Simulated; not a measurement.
# Energy of AlN along a shift of atoms along one path

System: AlN (Cm, 4 atoms in the cell).
Method: DFT r2SCAN, scalar-relativistic, plane waves, PAW, no spin polarisation.

The 7 runs differ only in the geometry, by a shift of atoms along one path in a fixed cell. The shift s is measured from run 4: N3 moves along the Cartesian direction (−0.83, −0.48, 0.30). The structure derives from an entry of the Crystallography Open Database.

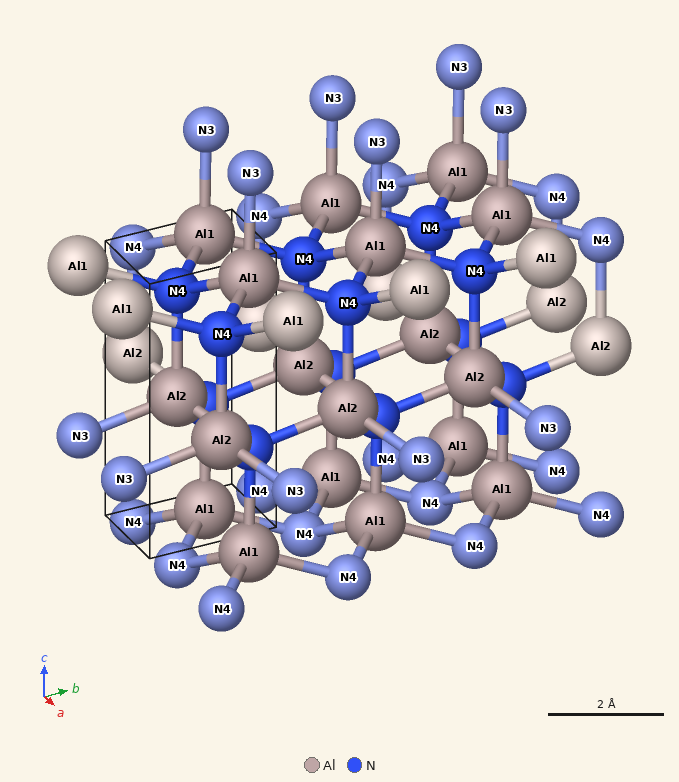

Figure 1. The structure of run 4 (ball-and-stick view of the cell of the calculation, repeated 2 × 3 × 1, seen slightly off an axis; neighbours outside the cell are drawn fainter; atoms are numbered from 1 in the order of the input). An atom can appear more than once, as a periodic image.

### Input of run 4
```yaml
crystal:
  lattice:
    - [3.1110021516, 0.0, 0.0]
    - [-1.5555010758, 2.6942068945, 0.0]
    - [0.0, 0.0, 4.978]
  atoms:
    - { symbol: Al, position: [0.3333333333, 0.6666666667, 0.0] }
    - { symbol: Al, position: [0.6666666667, 0.3333333333, 0.5] }
    - { symbol: "N", position: [0.3474788952, 0.6737394476, 0.3825598906] }
    - { symbol: "N", position: [0.6666666667, 0.3333333333, 0.885] }
basis:
  ecutwfc: 500
kpoints:
  mp_grid: { grid: [12, 12, 6] }
hamiltonian:
  xc: r2scan
scf:
  occupations: { method: gaussian, width: 0.05 }
output:
  forces: true
  stress: true
  eigenvalues: true
```

Command:
```bash
dft run input.yaml --threads 2 --pin off --max-ram 5120MiB --backend cpu --events-out ev --progress --plain --runs-dir out
```

Run 2 differs from it as follows:
```diff
-    - { symbol: "N", position: [0.3474788952, 0.6737394476, 0.3825598906] }
+    - { symbol: "N", position: [0.3757700189, 0.6878850095, 0.3776796717] }
```

### Results, with one run withheld

```csv
run,shift s of N3 (Å),"free energy per atom, from the lowest run given (meV)",pressure (GPa),gap on the mesh (eV),force along the path (eV/Å)
1,−0.1600,58.49,1.48,4.62,2.144
2,−0.0800,?,?,?,?
3,−0.0400,8.33,−0.20,4.80,1.086
4,0.0000,0.00,−0.50,4.81,0.565
5,0.1200,13.82,−0.11,4.74,−1.675
6,0.1600,35.58,0.58,4.70,−2.705
7,0.2000,68.52,1.62,4.65,−3.917
```

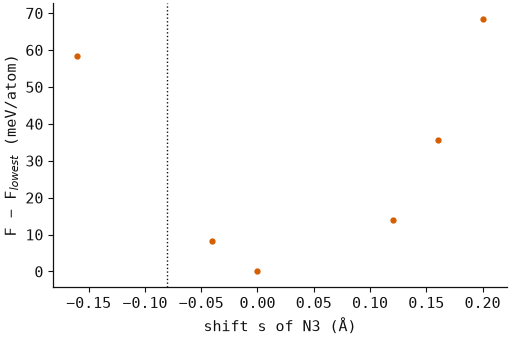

Figure 2. Free energy per atom of the runs given; the dotted line marks run 2.

What should run 2 give?

A cubic polynomial in the coordinate, fitted to the 6 runs given, misses them by at most 0.22 meV per atom. With x = s − 0.0467, it reads F = −2.8635 + 43.123 x + 2280.3 x² + 3077.9 x³ (meV per atom). At run 2 it gives 22.02 meV per atom, and the run itself gives 21.41. The slope of the fit gives a force −dF/ds of 1.546 eV/Å along the path (summed over the atoms that move), and the printed forces give 1.516 eV/Å. The fit has its minimum at s = 0.0371 Å. The fit misses that run by 0.61 meV per atom. The gap on the mesh lies between 4.62 eV (run 1) and 4.81 eV (run 4); run 2 has 4.77 eV. These are gaps of this functional on this mesh, which can miss the band edges; they aren't the measured gap.

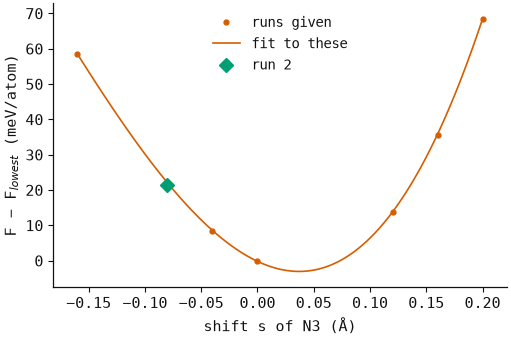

Figure 3. The fit and the withheld run.

### Output, shortened to warnings, some set-up lines, iterations and results (run 2)
```
Basis set: ecut = 500 eV, 1087 PW (Γ), exchange–correlation on 96×96×160 points (64 copies of the dense FFT grid, shifted against one another)
Symmetry: 2 space group operations
k-points: 242 of 864 (time reversal used)
Initial density: superposition of atomic densities (neutral atoms: chi_scale 0, normalization atom), corrected by the library's trained network
[...]
SCF iter   1: F=—  HF=-1856.729745 eV  |F-HF|=—  |Δ(HF+E_count)|=         —  Δρ=6.57e-3  dr2=1.78e-2  dr2_τ=3.14e-1  ethr=1.77e-3  ⟨swp⟩=5.7  Hψ=19362  notcnv=0
SCF iter   2: F=—  HF=-1856.871247 eV  |F-HF|=—  |Δ(HF+E_count)|=   1.42e-1  Δρ=4.51e-3  dr2=3.82e-3  dr2_τ=3.00e-4  ethr=1.11e-4  ⟨swp⟩=2.5  Hψ=7936  notcnv=0
SCF iter   3: F=—  HF=-1856.870943 eV  |F-HF|=—  |Δ(HF+E_count)|=   3.04e-4  Δρ=7.16e-4  dr2=1.63e-4  dr2_τ=6.06e-5  ethr=2.38e-5  ⟨swp⟩=1.1  Hψ=2938  notcnv=0
SCF iter   4: F=—  HF=-1856.870927 eV  |F-HF|=—  |Δ(HF+E_count)|=   1.56e-5  Δρ=1.97e-4  dr2=2.14e-5  dr2_τ=1.01e-6  ethr=1.02e-6  ⟨swp⟩=2.0  Hψ=4476  notcnv=0
SCF iter   5: F=—  HF=-1856.870922 eV  |F-HF|=—  |Δ(HF+E_count)|=   5.27e-6  Δρ=4.53e-5  dr2=5.92e-7  dr2_τ=2.79e-8  ethr=1.34e-7  ⟨swp⟩=2.5  Hψ=4493  notcnv=0
SCF iter   6: F=—  HF=-1856.870922 eV  |F-HF|=—  |Δ(HF+E_count)|=   4.85e-8  Δρ=2.36e-5  dr2=2.84e-7  dr2_τ=1.73e-8  ethr=6.25e-10  ⟨swp⟩=5.6  Hψ=15149  notcnv=0
SCF iter   7: F=-1856.870922 eV  HF=-1856.870922 eV  |F-HF|=2.56e-8  |Δ(HF+E_count)|=   3.57e-8  Δρ=9.21e-6  dr2=4.25e-8  dr2_τ=5.64e-10  ethr=6.25e-10  ⟨swp⟩=2.0  Hψ=10394  …
SCF 1 converged in 7 iterations: F = -1856.870922 eV  dr2 = 4.25e-8
SCF converged after 7 iterations
Free energy (F): -1856.870922 eV
Harris-Foulkes:  -1856.870922 eV  (|F-HF|=2.56e-8)
Internal energy: -1856.870922 eV  (E = F + TS)
E sigma→0 (E₀):  -1856.870922 eV
Fermi energy:    9.346792 eV
--- Per-component energies (eV) ---
  E_band       = 22.784308
  E_kinetic    = 321.276271
  E_local      = -449.899120  (includes V_loc(G=0)·N_el)
  E_nonlocal   = 108.582278
  E_hartree    = 157.756512
  E_xc         = -197.772525
  E_vxc        = -238.424018  (∫ρ·V_xc dr)
  E_paw        = -1204.944381  (= ΣΔE_a)
  E_vpaw       = -47.065409  (= ΣTr[D̂ρ^β])
  E_aug_tail   = 0.000036  (compensation charges beyond the density's cutoff)
  E_vtau       = 12.805872  (kinetic-family band-sum trace: ∫τ·v_τ [+ j·A + Jᵃ·Aᵃ] dr)
  E_ewald      = -591.690646
  E_core_change = -0.179345  (= ΣΔE_core)
  E_smearing   = -0.000000  (= −TS)
  E_closure    = 0.000000  (closes the sum)
  Σ components = -1856.870922   (vs F -1856.870922, Δ=0.00e0)
--- Forces (eV/Å), atoms counted from 1 ---
  atom   1  Al     0.15574484     0.08991933    -0.00541719
  atom   2  Al     1.05467923     0.60891934     0.11891515
  atom   3  N     -1.27832894    -0.73804356     0.36107072
  atom   4  N      0.06789300     0.03919804    -0.47447219
  max |Σ_I F_I| component: 9.65e-5 eV/Å
--- Stress (GPa, compression-positive) ---
       -1.808722      -3.472818       1.395811
       -3.472818       2.201343       0.805872
        1.395949       0.805952       0.334623
  P = ⅓ Tr σ = 0.2424 GPa (2.424 kbar)
```

Time and hardware: 7 timed runs behind this (r2SCAN single point; inputs of 4 atoms) took 5.2 to 7.9 s of wall time each (median 6.4 s), on 2 threads of virtual AMD Turin (Zen 5). The hosts were shared, and the program was a development build.
